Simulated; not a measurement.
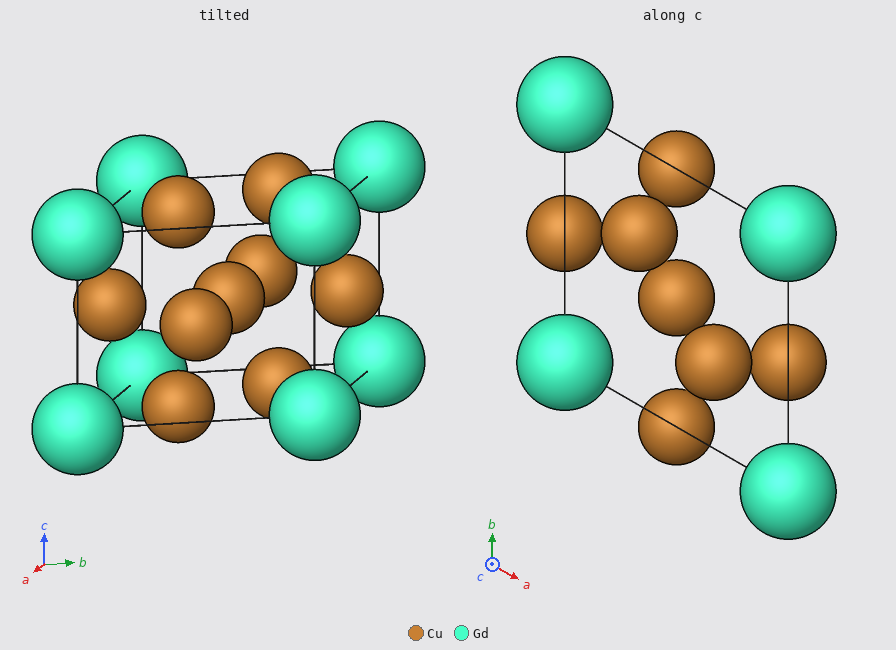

Crystal structure, spheres-only style, seen slightly off an axis and along the c axis. The frame is the conventional unit cell; atoms at its boundary are shown with their periodic copies.

GdCu5, space group P6/mmm (No. 191), a = 4.98 Å, b = 4.98 Å, c = 4.05 Å, α = 90.00°, β = 90.00°, γ = 120.00°.

All computed values are from DFT, PAW plane waves, r2SCAN. Settings: a cutoff energy of 500 eV, k-points about 0.36 Å⁻¹ apart, Gaussian smearing of 0.19 eV, collinear spins. The state is ferromagnetic, in a cell of 12 atoms.

Predict the gap.

Answer. A metal: bands cross the Fermi level.

What pressure does the calculation give for this cell?

Answer. The computed pressure is 1.8 GPa (compressed: it would expand).

About the cell: it is a structure as deposited in the Crystallography Open Database, scaled to 96.5 % of the listed volume, and it is unrelaxed. A calculation with the program used it as input.

The run behind this (12 atoms in its input) needed 3.2 min of wall time on 2 threads (processor not recorded). The program was a development build.
